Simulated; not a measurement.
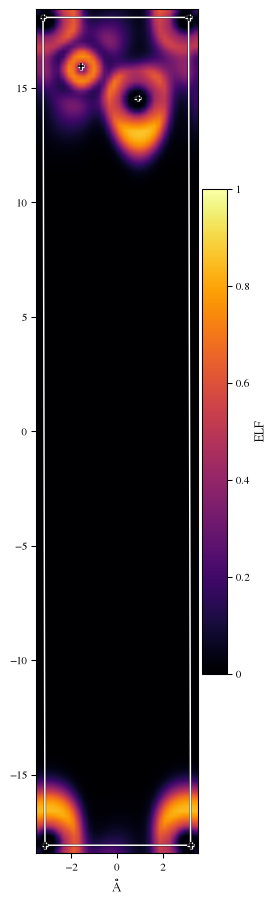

The ELF on a plane through atoms (crosses mark nuclei in the plane).

The calculation used DFT LDA, scalar-relativistic, plane waves, PAW.

Candidates:
A. Te₂Mo, a = 6.36 Å, b = 3.48 Å, c = 36.18 Å, α = 90.00°, β = 90.14°, γ = 90.00°. Space group P2₁/m; a structure from a database of computed crystals, not necessarily the ambient phase; not relaxed (largest force 0.5 eV/Å); computed without spin polarisation.
B. In₃GaN₄, a = 3.41 Å, b = 3.41 Å, c = 11.14 Å, α = 90.00°, β = 90.00°, γ = 120.00°. Space group P3m1; a structure from a database of computed crystals, not necessarily the ambient phase.

Question: Which system is this?

Answer: Candidate A: Te₂Mo on the (010) plane of the conventional cell, which holds Te and Mo. Te–Mo (2.71 Å): the ELF is about 0.45 at the midpoint. Te–Mo (2.84 Å): the ELF peaks at about 0.70 between the atoms.

Time and hardware: of two timed runs behind this (LDA single point; inputs of 6 to 8 atoms), the shorter took 19 s of wall time and the longer 82 s, on 1 to 2 threads of Intel Xeon Platinum 8259CL (Skylake/Cascade Lake). The hosts were shared, so the times are rough. The program was a development build.
